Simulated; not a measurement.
# Calculations on KMgAs and related structures

**1. Relaxation**

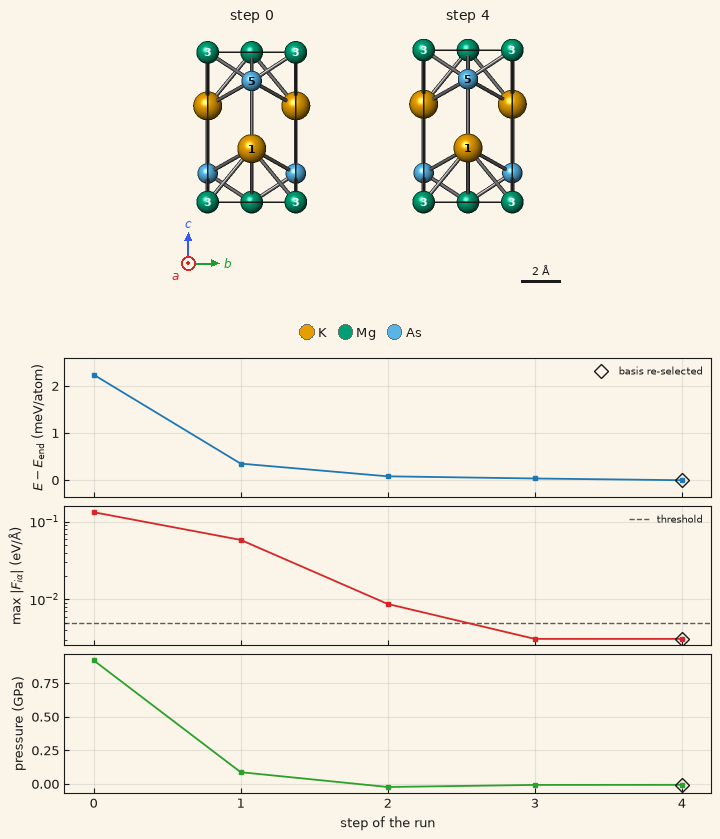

First and last geometry of a relaxation of crystalline KMgAs (set up in P4/nmm), with the history of the run. A ball-and-stick model of the cell of the calculation, seen along the a axis.

Level of theory: DFT PBE, scalar-relativistic, plane waves, PAW.

Input
```yaml
crystal:
  lattice:
    - [4.55263303, 0.0, 0.0]
    - [0.0, 4.55263303, 0.0]
    - [0.0, 0.0, 7.73356801]
  atoms:
    - { symbol: K, position: [0.0, 0.5, 0.35720564] }
    - { symbol: K, position: [0.5, 0.0, 0.64279436] }
    - { symbol: Mg, position: [0.0, 0.0, 0.0] }
    - { symbol: Mg, position: [0.5, 0.5, 0.0] }
    - { symbol: As, position: [0.0, 0.5, 0.80898436] }
    - { symbol: As, position: [0.5, 0.0, 0.19101564] }
basis:
  ecutwfc: 420
kpoints:
  mp_grid: { grid: [6, 6, 4] }
hamiltonian:
  xc: pbe
scf:
  occupations: { method: gaussian, width: 0.02 }
output:
  forces: true
  stress: true
  eigenvalues: true
  write_density: true
  write_potential: true
  elf: true
  volumetric_format: npy
relax:
  adjacent_minimum: "off"
  f_tol: 0.005
  max_steps: 80
  cell: { stress_tol: 0.05 }
```

Command:
```bash
dft run input.yaml --threads 4 --pin off --max-ram 9216MiB --backend cpu --events-out ev --progress --plain --runs-dir out
```

**Read the history and describe the run.**

It converged. The energy falls by 2.2 meV per atom in 3 accepted moves (4 points after the start). The largest force component goes from 0.13 to 0.0031 eV/Å. Pressure: 0.92 GPa at the start and −0.01 GPa at the end. At 1 point the geometry stayed and the basis and grid were re-selected for the new cell (energy shift of less than 0.05 meV per atom at most each time). The largest moves relative to the cell, 0.010 Å, are those of K1 and K2. K1 goes along −c. By element the largest moves are K 0.010 Å, As 0.004 Å. Mg stays in place. Cell: a = b 4.553 → 4.580 Å (+0.6 %), c 7.734 → 7.851 Å (+1.5 %). Volume +2.7 %. Among the contacts that change: K1–As5 3.494 → 3.553 Å, K1–Mg3 3.580 → 3.613 Å, Mg3–As5 2.714 → 2.740 Å, K1–As6 3.466 → 3.486 Å. The space group stays P4/nmm (No. 129). The run took 18 s on 4 threads of Arm Neoverse V2 (shared host), peak memory 0.58 GiB.

**2. Relaxation**

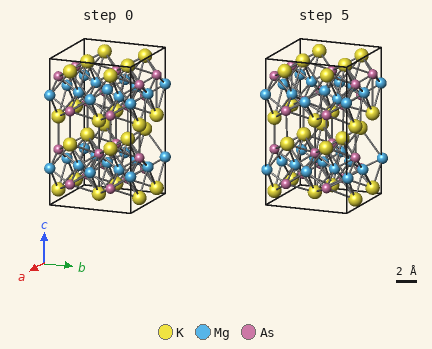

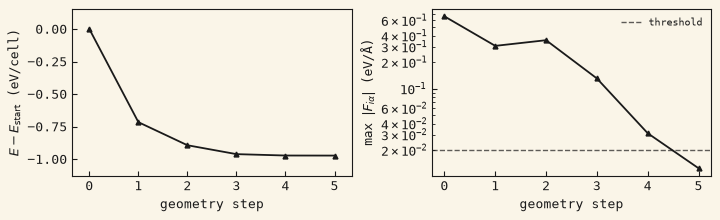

First and last geometry of a relaxation of a defect cell of composition K8Mg8As7 (cell charge +3), with the history of the run. Style: ball-and-stick. Shown: the conventional cell (2 times the calculation's cell) (origin shifted), slightly off an axis. Lengths and directions refer to the drawn axes.

Case: As vacancy, atoms relaxed.

Theory: DFT PBE, scalar-relativistic, plane waves, PAW. Settings: plane-wave cutoff 420 eV; k-point mesh 4 × 4 × 4; occupations gaussian; smearing width 0.05 eV; no spin polarisation; atoms relaxed in a fixed cell; force threshold 0.02 eV/Å; at most 50 steps.

### Did the run converge, and what did it change?

It converged. Over 5 geometry steps the energy falls by 0.973 eV per cell of the calculation. Largest force component: 0.67 eV/Å at the start, 0.012 eV/Å at the end. The largest moves, 0.38 Å, are those of Mg atoms. By element the largest moves are Mg 0.38 Å, K 0.17 Å, As 0.07 Å. The lattice vectors keep their values. Near-neighbour distances that change, for instance: K–Mg 3.613 → 3.902 Å, K–Mg 3.613 → 3.378 Å, K–Mg 3.613 → 3.846 Å, As–K 3.553 → 3.359 Å. The run took 5 min on 4 threads of Arm Neoverse V2, on a shared host, peak memory 2.6 GiB.

| step | E − E(0), meV/atom | largest force component, eV/Å |
| --- | --- | --- |
| 0 | 0.00 | 0.6651 |
| 1 | -31.13 | 0.3068 |
| 2 | -38.84 | 0.3559 |
| 3 | -41.81 | 0.1306 |
| 4 | -42.27 | 0.0311 |
| 5 | -42.29 | 0.0124 |

Limits of the set-up: the cell is charged, on a uniform background, and energies carry no finite-size correction.

**3. Vacancy jump**

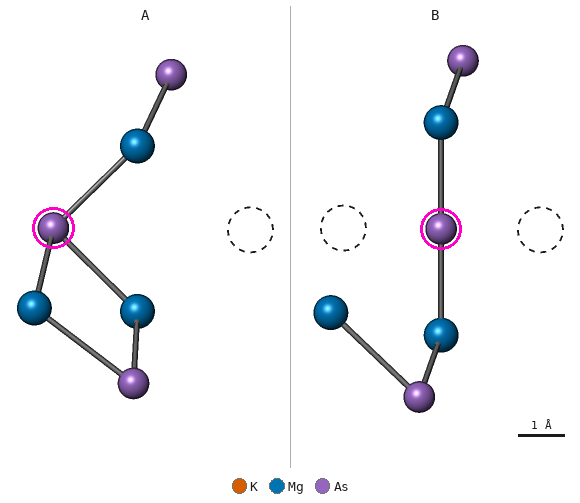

A vacancy jump of arsenic in KMgAs (P4/nmm phase), in a cell of charge +3 (on a uniform background) with 23 atoms, whose images lie 9.2 Å apart. One frame is the relaxed vacancy; in the other the neighbouring As atom (ringed) was set half-way along its jump of 4.42 Å and all atoms were relaxed in the symmetry of that start. Dashed circles mark empty sites. A ball-and-stick model of the slice 3.8 Å thick through the jump, out to 4.6 Å from its middle, seen across the jump.

The calculation used DFT PBE, scalar-relativistic, plane waves, PAW. Settings: plane-wave cutoff 420 eV; k-point mesh 4 × 4 × 4; occupations gaussian; smearing width 0.05 eV; no spin polarisation; atoms relaxed in a fixed cell; force threshold 0.02 eV/Å.

What does the half-way point cost?

Answer. Frame B is the half-way start after relaxation. It lies 2.22 eV above the relaxed vacancy. The atom stays half-way, on the straight line. The symmetry of the start was kept and can hold it there, so for a path with one hump at the middle this is the barrier or an upper bound to it. There it has 2 Mg as nearest neighbours, the closest at 2.36 Å. The gap on the mesh is 0.35 eV with the relaxed vacancy and 0.22 eV half-way.

Limits of the set-up: the cell is charged, on a uniform background, and energies carry no finite-size correction.
